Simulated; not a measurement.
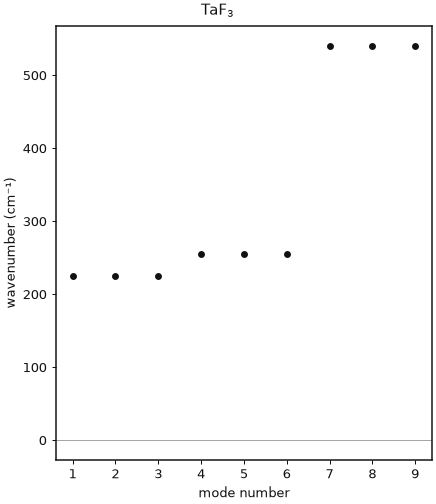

**Figure.** Zone-centre optical phonon frequencies (the three acoustic modes are left out) for TaF₃, space group Pm-3m (No. 221).

No frequency is imaginary, so the structure is stable to these displacements (zone-boundary modes weren't tested here). The highest mode lies at 540.8 cm⁻¹. The optical modes lie at 225.1 (×3), 255.6 (×3), 540.8 (×3) cm⁻¹.

Calculation: harmonic phonon frequencies at the zone centre with atoms at rest in the given cell, without the long-range term of polar modes, the three translations left out, imaginary frequencies are negative; plane waves with PAW datasets, Γ-centred k mesh. Level: r2SCAN, no spin polarisation.

```tsv
setting	value
wave cutoff	500 eV
k mesh	10×10×10
occupations	Fermi–Dirac
smearing width	0.15 eV
pressure	0 GPa
phonon method	linear response
```

The given structure:
```cif
data_structure
_symmetry_space_group_name_H-M 'P 1'
_symmetry_Int_Tables_number 1
_cell_length_a 4.0954
_cell_length_b 4.0954
_cell_length_c 4.0954
_cell_angle_alpha 90.000
_cell_angle_beta 90.000
_cell_angle_gamma 90.000
_cell_volume 68.69
loop_
_atom_site_label
_atom_site_type_symbol
_atom_site_fract_x
_atom_site_fract_y
_atom_site_fract_z
_atom_site_occupancy
Ta1 Ta 0.00000 0.00000 0.00000 1
F1 F 0.50000 0.00000 0.00000 1
F2 F 0.00000 0.50000 0.00000 1
F3 F 0.00000 0.00000 0.50000 1
```

Keep in mind: metal sensitive to the k mesh.

Cost: the r2SCAN phonon run behind this took 11 min of wall time on one thread (processor not recorded). The program was a development build.
